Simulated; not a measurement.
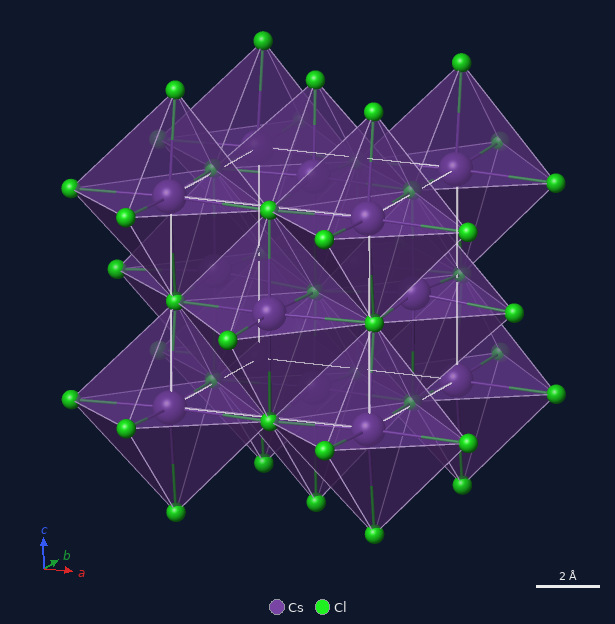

The image is a polyhedral drawing of a crystal, viewed slightly off an axis. The outline marks the simulation cell. Some atoms of the next cells are drawn as well.

This input was run:
```yaml
crystal:
  lattice:
    - [6.9431824719, 0.0045682321, 0.0053311642]
    - [-0.0045682321, -6.9804364853, 0.015385668]
    - [-0.0053311642, 0.015385668, -6.9749688817]
  atoms:
    - { symbol: Cs, position: [-0.0109707884, 0.0053435102, -0.0085651927] }
    - { symbol: Cs, position: [0.4950510016, 0.5058232424, 0.0217900585] }
    - { symbol: Cs, position: [0.4946053002, -0.0018068663, 0.4906552228] }
    - { symbol: Cs, position: [0.006655225, 0.4835024898, 0.5281982311] }
    - { symbol: Cl, position: [0.5021602029, -0.014791133, -0.0165906135] }
    - { symbol: Cl, position: [-0.0023153942, 0.4909952875, 0.0118190724] }
    - { symbol: Cl, position: [0.0111882911, 0.023927563, 0.4932594835] }
    - { symbol: Cl, position: [0.5036261618, 0.5070059062, 0.479433738] }
basis:
  ecutwfc: 500
kpoints:
  mp_grid: { grid: [4, 4, 4] }
hamiltonian:
  xc: r2scan
scf:
  occupations: { method: gaussian, width: 0.05 }
output:
  forces: true
  stress: true
  eigenvalues: true
```

Electronic-structure method: DFT r2SCAN, scalar-relativistic, plane waves, PAW. Parameters: a basis cut at 500 eV, the zone sampled with 4×4×4 points, Gaussian smearing of 0.05 eV, no spin polarisation.

Classify it as metallic or gapped, with the value.

Answer. An insulator at this level, with a gap of 5.50 eV on the k-mesh (the true edges may lie between mesh points, so the gap can be somewhat smaller).

How far is the cell from zero pressure?

Answer. The computed pressure is 0.5 GPa (compressed: it would expand).

Starting structure: a structure as deposited in the Crystallography Open Database. The cell was then strained or its atoms displaced on purpose. The program was used for an electronic-structure calculation on it.

Timing: the r2SCAN single point behind this (8 atoms in its input) took 1.8 min of wall time on one thread (processor not recorded). The program was a development build.
